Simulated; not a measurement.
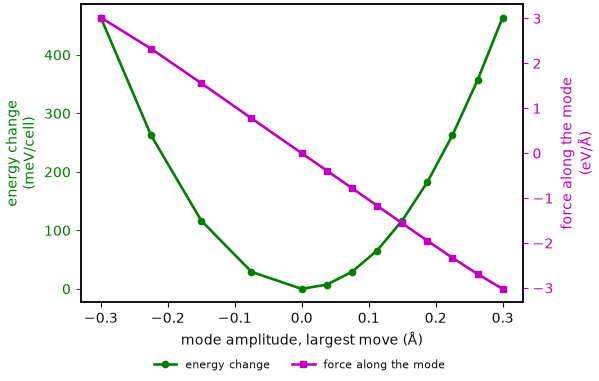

The plot gives the computed energy change and force along the mode against mode amplitude for Au, space group Im-3m (No. 229).

Cell as given: a = 2.837 Å, b = 2.837 Å, c = 4.632 Å, α = 90.00°, β = 90.00°, γ = 109.47°; 2 atoms.

Calculation: a normal mode of the cell frozen into a crystal at growing amplitude, by plane-wave density functional theory with PAW datasets, free energies less that of the undisturbed cell; scalar-relativistic. Level: r2SCAN, no spin polarisation.

wave cutoff 500 eV; k mesh 22×22×14; occupations Gaussian; smearing width 0.15 eV; k shift (0, 0, 0) (mesh steps); start relaxed.

The points at mode amplitude −0.225, −0.075, 0.15 and 0.3 follow from computed ones by symmetry.

Give the values behind the plot as a table.

```json
{"mode amplitude, largest move (Å)": "-0.3000", "energy change (meV/cell)": "463.9", "force along the mode (eV/Å)": "3.02"}
{"mode amplitude, largest move (Å)": "-0.2250", "energy change (meV/cell)": "262.6", "force along the mode (eV/Å)": "2.33"}
{"mode amplitude, largest move (Å)": "-0.1500", "energy change (meV/cell)": "116.7", "force along the mode (eV/Å)": "1.56"}
{"mode amplitude, largest move (Å)": "-0.0750", "energy change (meV/cell)": "29.1", "force along the mode (eV/Å)": "0.78"}
{"mode amplitude, largest move (Å)": "0.0000", "energy change (meV/cell)": "0.0", "force along the mode (eV/Å)": "0.00"}
{"mode amplitude, largest move (Å)": "0.0375", "energy change (meV/cell)": "7.3", "force along the mode (eV/Å)": "-0.39"}
{"mode amplitude, largest move (Å)": "0.0750", "energy change (meV/cell)": "29.1", "force along the mode (eV/Å)": "-0.78"}
{"mode amplitude, largest move (Å)": "0.1125", "energy change (meV/cell)": "65.5", "force along the mode (eV/Å)": "-1.17"}
{"mode amplitude, largest move (Å)": "0.1500", "energy change (meV/cell)": "116.7", "force along the mode (eV/Å)": "-1.56"}
{"mode amplitude, largest move (Å)": "0.1875", "energy change (meV/cell)": "182.4", "force along the mode (eV/Å)": "-1.95"}
{"mode amplitude, largest move (Å)": "0.2250", "energy change (meV/cell)": "262.6", "force along the mode (eV/Å)": "-2.33"}
{"mode amplitude, largest move (Å)": "0.2625", "energy change (meV/cell)": "356.7", "force along the mode (eV/Å)": "-2.69"}
{"mode amplitude, largest move (Å)": "0.3000", "energy change (meV/cell)": "463.9", "force along the mode (eV/Å)": "-3.02"}
```

Run times: 9 of the runs behind this (r2SCAN single point; inputs of 2 atoms) needed 30 to 46 s of wall time each (median 37 s), on 2 threads of Intel Xeon at 2.7 GHz. Launch command: `dft run input.yaml --threads 2 --pin off --max-ram 5120MiB --backend cpu --events-out ev --progress --plain --runs-dir out`. The hosts were shared, and the program was a development build.
